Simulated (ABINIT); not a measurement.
Run report: AlRu, single-point calculation

AlRu (2 atoms in the cell), computed with Kohn-Sham DFT of a periodic cell, LDA, PseudoDojo NC SR LDA v0.4.1 standard, no spin polarisation (ABINIT 10.8.3).

The structure derives from an entry of the Crystallography Open Database.

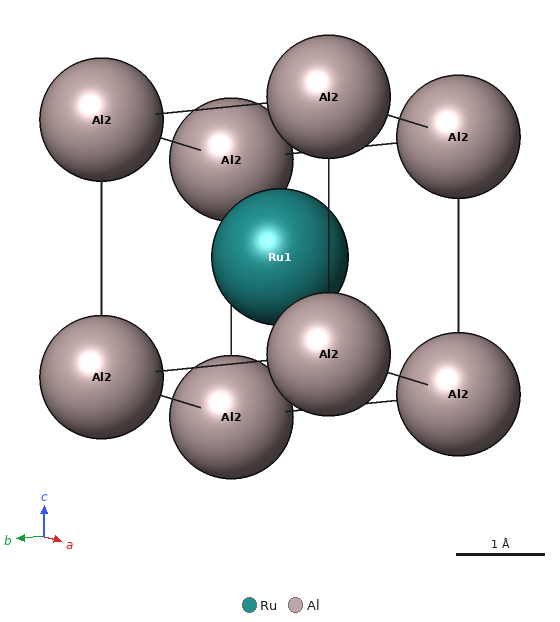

Figure 1. The input geometry (spheres-only view of the cell of the calculation, seen at an oblique angle; atoms are numbered from 1 in the order of the input). An atom can appear more than once, as a periodic image.

Input file:
```
pp_dirpath "./"
pseudos "Ru.upf, Al.upf"

acell 5.6533046744 5.6533046744 5.6533046744
rprim
     1.0000000000     0.0000000000     0.0000000000
     0.0000000000     1.0000000000     0.0000000000
     0.0000000000     0.0000000000     1.0000000000
ntypat 2
znucl 44 13
natom 2
typat 1 2
xcart
     1.4958000000     1.4958000000     1.4958000000
     0.0000000000     0.0000000000     0.0000000000 Angstrom

ecut 35.0

kptopt 1
ngkpt 7 7 7
nshiftk 1
shiftk 0.0 0.0 0.0

ixc 7

nband 14
occopt 3
tsmear 0.05 eV

nstep 100
tolvrs 1.0e-10

iomode 3
prtwf 0
prtden 0
prteig 0
prtebands 0
```

Hardware: 1 thread of Intel Xeon @ 2.50GHz (Skylake/Cascade Lake), 32 GiB of memory available, shared host.

Command:
```bash
abinit run.abi > log 2>&1
```

What the program printed:
```
.Version 10.8.3 of ABINIT
 Symmetries : space group Pm -3 m (#221); Bravais cP (primitive cubic)
================================================================================
 Values of the parameters that define the memory need of the present run
     intxc =       0    ionmov =       0      iscf =       7    lmnmax =       6
     lnmax =       6     mgfft =      32  mpssoang =       3    mqgrid =    3001
     natom =       2  nloc_mem =       1    nspden =       1   nspinor =       1
    nsppol =       1      nsym =      48    n1xccc =    2501    ntypat =       2
    occopt =       3   xclevel =       1
       mpw =        1806          nfft =       32768          nkpt =          20
================================================================================
================================================================================

--------------------------------------------------------------------------------
------------- Echo of variables that govern the present computation ------------
--------------------------------------------------------------------------------
 -outvars: echo values of preprocessed input variables --------
            acell      5.6533046744E+00  5.6533046744E+00  5.6533046744E+00 Bohr
              amu      1.01070000E+02  2.69815390E+01
             ecut      3.50000000E+01 Hartree
              ixc           7
         kptrlatt        7    0    0      0    7    0      0    0    7
          kptrlen      3.95731327E+01
            natom           2
            nband          14
            ngfft          32      32      32
             nkpt          20
            nstep         100
             nsym          48
           ntypat           2
           occopt           3
           prtden           0
        prtebands           0
           prteig           0
            prtwf           0
          spgroup         221
           tolvrs      1.00000000E-10
           tsmear      1.83746611E-03 Hartree
            typat      1  2
           xangst      1.4958000000E+00  1.4958000000E+00  1.4958000000E+00
                       1.0228255731E-09  1.0228255731E-09  1.0228255731E-09
            xcart      2.8266523391E+00  2.8266523391E+00  2.8266523391E+00
                       1.9328602078E-09  1.9328602078E-09  1.9328602078E-09
             xred      5.0000000034E-01  5.0000000034E-01  5.0000000034E-01
                       3.4189917564E-10  3.4189917564E-10  3.4189917564E-10
            znucl       44.00000   13.00000

================================================================================

 chkinp: Checking input parameters for consistency.

================================================================================
== DATASET  1 ==================================================================

--- !DatasetInfo
iteration_state: {dtset: 1, }
dimensions: {natom: 2, nkpt: 20, mband: 14, nsppol: 1, nspinor: 1, nspden: 1, mpw: 1806, }
cutoff_energies: {ecut:  35.0, pawecutdg:  -1.0, }
electrons: {nelect:   1.90000000E+01, charge:   0.00000000E+00, occopt:   3.00000000E+00, tsmear:   1.83746611E-03, }
meta: {optdriver: 0, ionmov: 0, optcell: 0, iscf: 7, paral_kgb: 0, }
...

 Exchange-correlation functional for the present dataset will be:
  LDA: Perdew-Wang 92 LSD fit to Ceperley-Alder data - ixc=7
  J.P.Perdew and Y.Wang, PRB 45, 13244 (1992)

 Real(R)+Recip(G) space primitive vectors, cartesian coordinates (Bohr,Bohr^-1):
 R(1)=  5.6533047  0.0000000  0.0000000  G(1)=  0.1768877  0.0000000  0.0000000
 R(2)=  0.0000000  5.6533047  0.0000000  G(2)=  0.0000000  0.1768877  0.0000000
 R(3)=  0.0000000  0.0000000  5.6533047  G(3)=  0.0000000  0.0000000  0.1768877
 Unit cell volume ucvol=  1.8067879E+02 bohr^3
 Angles (23,13,12)=  9.00000000E+01  9.00000000E+01  9.00000000E+01 degrees

 getcut: wavevector=  0.0000  0.0000  0.0000  ngfft=  32  32  32
         ecut(hartree)=     35.000   => boxcut(ratio)=   2.12544

--- Pseudopotential description ------------------------------------------------
- pspini: atom type   1  psp file is ./Ru.upf
12 -1012 2 -1 1548                            pspcod,pspxc,lmax,lloc,mmax
     nproj     2     2     2

- pspini: atom type   2  psp file is ./Al.upf
12 -1012 2 -1 1854                            pspcod,pspxc,lmax,lloc,mmax
     nproj     2     2     2

   3.96708226E+02                                ecore*ucvol(ha*bohr**3)
--------------------------------------------------------------------------------

================================================================================

--- !BeginCycle
iteration_state: {dtset: 1, }
solver: {iscf: 7, nstep: 100, nline: 4, wfoptalg: 0, }
tolerances: {tolvrs: 1.00E-10, }
...

     iter   Etot(hartree)      deltaE(h)  residm     vres2
 ETOT  1  -103.36692854105    -1.034E+02 1.641E-01 2.462E+02
 ETOT  2  -103.28639362456     8.053E-02 3.818E-02 8.783E+02
 ETOT  3  -103.54166813809    -2.553E-01 9.080E-03 2.909E+00
 ETOT  4  -103.54238589784    -7.178E-04 2.048E-03 3.138E-02
 ETOT  5  -103.54239280411    -6.906E-06 7.384E-04 5.785E-03
 ETOT  6  -103.54239432746    -1.523E-06 4.057E-04 5.882E-06
 ETOT  7  -103.54239432947    -2.010E-09 1.399E-04 1.377E-07
 ETOT  8  -103.54239432951    -4.496E-11 1.402E-04 9.987E-10
 ETOT  9  -103.54239432951     8.811E-13 5.624E-05 2.797E-11

 At SCF step    9       vres2   =  2.80E-11 < tolvrs=  1.00E-10 =>converged.

 Cartesian components of stress tensor (hartree/bohr^3)
  sigma(1 1)=  3.48375066E-04  sigma(3 2)=  0.00000000E+00
  sigma(2 2)=  3.48375066E-04  sigma(3 1)=  0.00000000E+00
  sigma(3 3)=  3.48375066E-04  sigma(2 1)=  0.00000000E+00

--- !ResultsGS
iteration_state: {dtset: 1, }
comment   : Summary of ground state results
lattice_vectors:
- [  5.6533047,   0.0000000,   0.0000000, ]
- [  0.0000000,   5.6533047,   0.0000000, ]
- [  0.0000000,   0.0000000,   5.6533047, ]
lattice_lengths: [   5.65330,    5.65330,    5.65330, ]
lattice_angles: [ 90.000,  90.000,  90.000, ] # degrees, (23, 13, 12)
lattice_volume:   1.8067879E+02
convergence: {deltae:  8.811E-13, res2:  2.797E-11, residm:  5.624E-05, diffor: null, }
etotal    :  -1.03542394E+02
entropy   :   0.00000000E+00
fermie    :   4.70457446E-01
cartesian_stress_tensor: # hartree/bohr^3
- [  3.48375066E-04,   0.00000000E+00,   0.00000000E+00, ]
- [  0.00000000E+00,   3.48375066E-04,   0.00000000E+00, ]
- [  0.00000000E+00,   0.00000000E+00,   3.48375066E-04, ]
pressure_GPa:  -1.0250E+01
xred      :
- [  5.0000E-01,   5.0000E-01,   5.0000E-01, Ru]
- [  3.4190E-10,   3.4190E-10,   3.4190E-10, Al]
cartesian_forces: # hartree/bohr
- [ -0.00000000E+00,  -0.00000000E+00,  -0.00000000E+00, ]
- [ -0.00000000E+00,  -0.00000000E+00,  -0.00000000E+00, ]
force_length_stats: {min:   0.00000000E+00, max:   0.00000000E+00, mean:   0.00000000E+00, }
...

 Integrated electronic density in atomic spheres:
 ------------------------------------------------
 Atom  Sphere_radius  Integrated_density
    1        2.00000         12.96165002
    2        2.00000          0.99644688
================================================================================

 ----iterations are completed or convergence reached----

 Mean square residual over all n,k,spin=   47.166E-08; max=  56.236E-06
 reduced coordinates (array xred) for    2 atoms
       0.500000000342      0.500000000342      0.500000000342
       0.000000000342      0.000000000342      0.000000000342
 rms dE/dt=  0.0000E+00; max dE/dt=  0.0000E+00; dE/dt below (all hartree)
    1       0.000000000000      0.000000000000      0.000000000000
    2       0.000000000000      0.000000000000      0.000000000000

 cartesian coordinates (angstrom) at end:
    1      1.49580000000000     1.49580000000000     1.49580000000000
    2      0.00000000102283     0.00000000102283     0.00000000102283

 cartesian forces (hartree/bohr) at end:
    1     -0.00000000000000    -0.00000000000000    -0.00000000000000
    2     -0.00000000000000    -0.00000000000000    -0.00000000000000
 frms,max,avg= 0.0000000E+00 0.0000000E+00   0.000E+00  0.000E+00  0.000E+00 h/b

 cartesian forces (eV/Angstrom) at end:
    1     -0.00000000000000    -0.00000000000000    -0.00000000000000
    2     -0.00000000000000    -0.00000000000000    -0.00000000000000
 frms,max,avg= 0.0000000E+00 0.0000000E+00   0.000E+00  0.000E+00  0.000E+00 e/A
 length scales=  5.653304674400  5.653304674400  5.653304674400 bohr
              =  2.991599997954  2.991599997954  2.991599997954 angstroms
 Fermi (or HOMO) energy (hartree) =   0.47046   Average Vxc (hartree)=  -0.47017
 Eigenvalues (hartree) for nkpt=  20  k points:
 kpt#   1, nband= 14, wtk=  0.00292, kpt=  0.0000  0.0000  0.0000 (reduced coord)
  -2.16420   -1.06198   -1.06198   -1.06198    0.11338    0.33706    0.33706    0.47625
   0.47625    0.47625    0.69025    0.69025    0.69025    0.87479
      occupation numbers for kpt#   1
   2.00000    2.00000    2.00000    2.00000    2.00000    2.00000    2.00000    0.08188
   0.08188    0.08188    0.00000    0.00000    0.00000    0.00000
 prteigrs : prtvol=0 or 1, do not print more k-points.

--- !EnergyTerms
iteration_state     : {dtset: 1, }
comment             : Components of total free energy in Hartree
kinetic             :  3.37093047711559E+01
hartree             :  2.27395222044984E+01
xc                  : -1.82184329049202E+01
Ewald energy        : -7.33084216156289E+01
psp_core            :  2.19565464807140E+00
local_psp           : -7.85772602436843E+01
non_local_psp       :  7.91789792408461E+00
internal            : -1.03541735216423E+02
'-kT*entropy'       : -6.59113087680004E-04
total_energy        : -1.03542394329511E+02
total_energy_eV     : -2.81753208493399E+03
band_energy         : -6.71733514409746E+00
...

 Cartesian components of stress tensor (hartree/bohr^3)
  sigma(1 1)=  3.48375066E-04  sigma(3 2)=  0.00000000E+00
  sigma(2 2)=  3.48375066E-04  sigma(3 1)=  0.00000000E+00
  sigma(3 3)=  3.48375066E-04  sigma(2 1)=  0.00000000E+00

-Cartesian components of stress tensor (GPa)         [Pressure= -1.0250E+01 GPa]
- sigma(1 1)=  1.02495483E+01  sigma(3 2)=  0.00000000E+00
- sigma(2 2)=  1.02495483E+01  sigma(3 1)=  0.00000000E+00
- sigma(3 3)=  1.02495483E+01  sigma(2 1)=  0.00000000E+00

== END DATASET(S) ==============================================================
================================================================================

 -outvars: echo values of variables after computation  --------
            acell      5.6533046744E+00  5.6533046744E+00  5.6533046744E+00 Bohr
           etotal     -1.0354239433E+02
            fcart     -0.0000000000E+00 -0.0000000000E+00 -0.0000000000E+00
                      -0.0000000000E+00 -0.0000000000E+00 -0.0000000000E+00
           strten      3.4837506600E-04  3.4837506600E-04  3.4837506600E-04
                       0.0000000000E+00  0.0000000000E+00  0.0000000000E+00
           xangst      1.4958000000E+00  1.4958000000E+00  1.4958000000E+00
                       1.0228255731E-09  1.0228255731E-09  1.0228255731E-09
             xred      5.0000000034E-01  5.0000000034E-01  5.0000000034E-01
                       3.4189917564E-10  3.4189917564E-10  3.4189917564E-10
 Calculation completed.
```

Results in brief:

- outcome: converged
- space group (tolerance 0.01 Å): Pm-3m (221)
- electrons treated: 19
- free energy: −2817.5321 eV
- Fermi energy: 12.802 eV
- gap on the k-point mesh: none (metallic)
- pressure: −10.25 GPa
- largest force (length of the vector): under 0.001 eV/Å
- wall time: 17 s
- peak memory: 0.07 GiB

Notes:

Points of doubt noted for this run: cutoff too low for stress. The cell is under a tension of 10.2 GPa at this level, so it is not at its volume of zero pressure.
